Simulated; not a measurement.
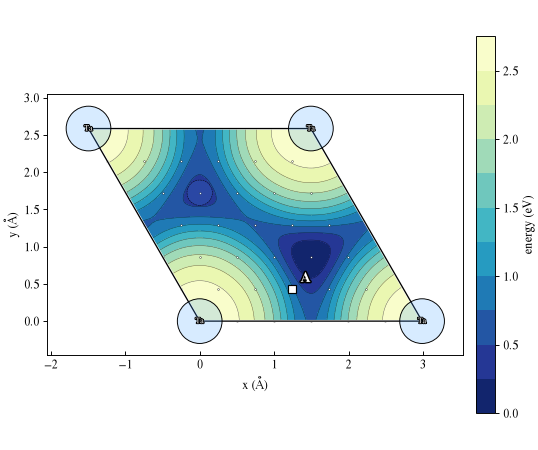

O on a Ta(111) slab cut from the Fm-3m phase, its upper half relaxed before the scan (12 atoms of substrate and one adsorbate in a 2 × 2 cell). O is moved over the surface cell; relaxed at each place: the height of the adsorbate's atoms; substrate rigid; the origin of the map has the adsorbate above Ta9. Places are given modulo a cell vector. The map is drawn in real space over the plane of the surface. The scan uses a 6 × 6 grid; 10 points were computed and 26 follow by symmetry. Places are given in fractions of the 1 × 1 surface cell. All energies are given in eV relative to the lowest grid point. Theory: DFT PBE, scalar-relativistic, plane waves, PAW. Settings: cutoff 420 eV, k-mesh 6×6×1, gaussian smearing 0.1 eV, no spin polarisation.

Drawn: filled contours, dots at the grid points, labelled circles for the atoms of the top layer and small ones for the second layer, the outline of one cell of the plane, the point A. Between grid points the surface is interpolated.

Q: Is A at rest? If not, where is it pushed?

A: A, at (3/6, 1/6) of the cell vectors, is not a stationary point. The computed force is 2.9 eV/Å in the plane, pointing up and right in the picture (components 2.6 and 1.2 eV/Å).

PAW datasets: the set soft_1.

Cost: a run of the calculation behind this (13 atoms in its input) took 6.1 min of wall time on 4 threads of Intel Xeon 6975P-C (Granite Rapids). Launch command: `dft run input.yaml --threads 4 --pin off --max-ram 12288MiB --backend cpu --events-out ev --progress --plain --runs-dir out`. The host was shared, and the program was a development build.
